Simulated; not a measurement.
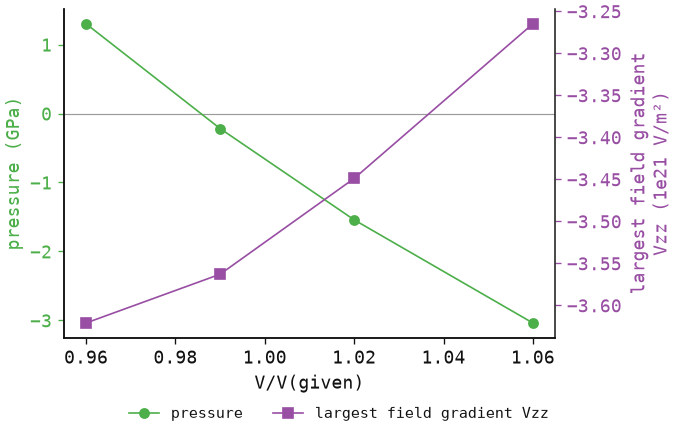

The plot gives the computed pressure and largest field gradient Vzz against V/V(given) for YCl, space group R-3m (No. 166).

Cell as given: a = 9.427 Å, b = 9.427 Å, c = 9.427 Å, α = 22.96°, β = 22.96°, γ = 22.96°; 4 atoms.

Computed with an electronic-structure code: periodic Kohn-Sham DFT of a crystal at fixed atoms, scaled to the stated factor times the given cell; pressure positive in compression. Level: PBEsol.

method frozen-core PAW; relativity scalar; k mesh 8×8×8; occupations Fermi–Dirac; smearing width 0.02 eV; wave cutoff 420 eV; PAW set soft_2.

V(given) is 27.97 Å³/atom.

The numbers behind the figure:

```json
{"V/V(given)": "0.96", "pressure (GPa)": "1.301", "largest field gradient Vzz (1e21 V/m²)": "-3.621"}
{"V/V(given)": "0.99", "pressure (GPa)": "-0.218", "largest field gradient Vzz (1e21 V/m²)": "-3.563"}
{"V/V(given)": "1.02", "pressure (GPa)": "-1.542", "largest field gradient Vzz (1e21 V/m²)": "-3.449"}
{"V/V(given)": "1.06", "pressure (GPa)": "-3.038", "largest field gradient Vzz (1e21 V/m²)": "-3.265"}
```

Limits of the calculation: PAW files made with PBE; no gap: field gradients move with the k mesh; the atomic fractions, and in a volume scan the shape, are frozen while scaling, which makes layered, chain and framework solids too stiff.

Cost: 4 timed runs behind this (inputs of 4 atoms) needed 4.9 to 5.5 s of wall time each, on one thread of Intel Xeon 6975P-C (Granite Rapids). Launch command: `dft run input.yaml --threads 1 --pin off --max-ram 4096MiB --backend cpu --events-out ev --progress --plain --runs-dir out`. The hosts were shared with other jobs. The program was a development build.
